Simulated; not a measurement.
Consider this structure.

```
CELL_PARAMETERS angstrom
2.48967 0.00000 0.00000
-1.24484 2.15612 0.00000
0.00000 0.00000 5.78688
ATOMIC_POSITIONS crystal
B 0.33333 0.66667 0.25000
B 0.66667 0.33333 0.75000
N 0.33333 0.66667 0.75000
N 0.66667 0.33333 0.25000
```

> Say what kind of structure these coordinates give.

Its composition is BN. The structure has P6_3/mmc (No. 194) symmetry and a primitive hexagonal lattice. The cell comprises 2 formula units: 2 B, 2 N. About every B there are three N in a trigonal planar arrangement at 1.44 Å. Each N atom is coordinated by three B in a trigonal planar arrangement at 1.44 Å. The contacts within bonding distance build BN layers parallel to (001).

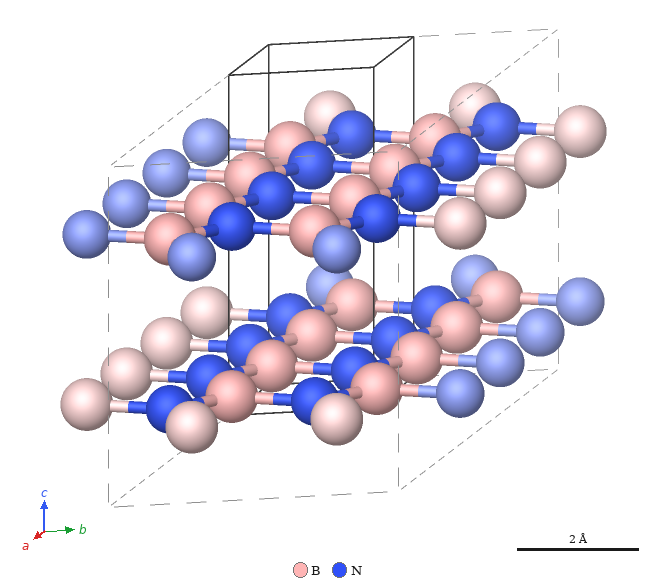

Ball-and-stick drawing of the structure, looking slightly off an axis. A 4×2×1 array of cells is drawn; the conventional unit cell has the solid edges. Atoms outside the box are added where they are bonded to one inside, in fainter colours.

The structure comes from a structure listed in the Materials Project. It was relaxed with DFT PBE, scalar-relativistic, plane waves, PAW under a constraint or pressure on the cell, so some stress remains.

At this level of theory the run's own cell isn't at rest (compressed, at 12 GPa), so its distances can differ from those at equilibrium, the more so the softer the solid.

Cost: the run behind this (4 atoms in its input) took 4.9 s (wall time) on one thread of AMD EPYC 9R45 (Zen 5), with a peak memory of 0.38 GiB. Launch command: `dft run input.yaml --threads 1 --pin off --max-ram 2560MiB --backend cpu --events-out ev --progress --plain --runs-dir out`. The host was shared with other jobs. The program was a development build.
